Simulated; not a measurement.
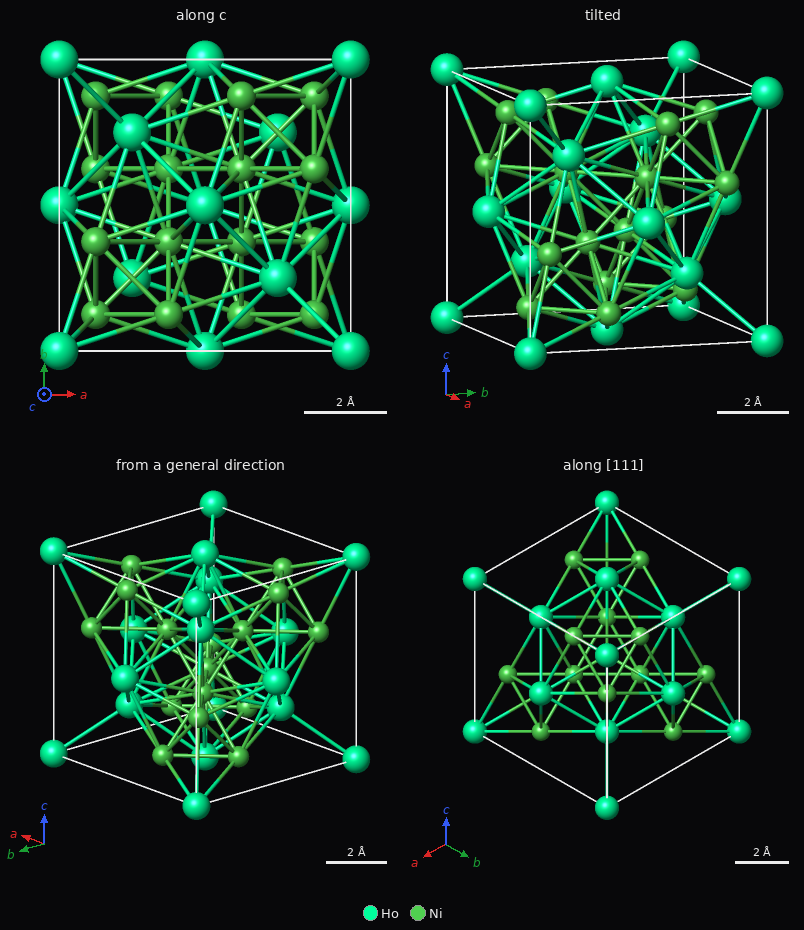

Shown here is a ball-and-stick view of the crystal, taken along the c axis, slightly off an axis, from a general direction and along [111]. Lines trace the edges of the conventional unit cell.

The box has a = 7.158 Å, b = 7.158 Å, c = 7.158 Å, α = 90.00°, β = 90.00°, γ = 90.00°.

Contacts drawn as bonds: Ho–Ho up to 3.40 Å, Ho–Ni up to 3.32 Å, Ni–Ni up to 2.83 Å (cut-off distances).

**Read off the composition.**

HoNi₂. The cell holds 8 Ho, 16 Ni, counting shared atoms by their share.

**Give the crystal system and centring.**

Face-centred cubic.

**Give the space group.**

Fd-3m (No. 227), with Ho on 8a and Ni on 16d.

**Which known structure type is this?**

Cubic Laves phase (C15, MgCu₂ type).

**How far does the bonding extend?**

The bonds build a three-dimensional framework.

Shown is a structure as deposited in the Crystallography Open Database, scaled to 101.1 % of the listed volume, as it stood before any relaxation. The program was used for an electronic-structure calculation on it.

Timing: the run behind this (6 atoms in its input) needed 6.1 min (wall time) on one thread (processor not recorded). The program was a development build.
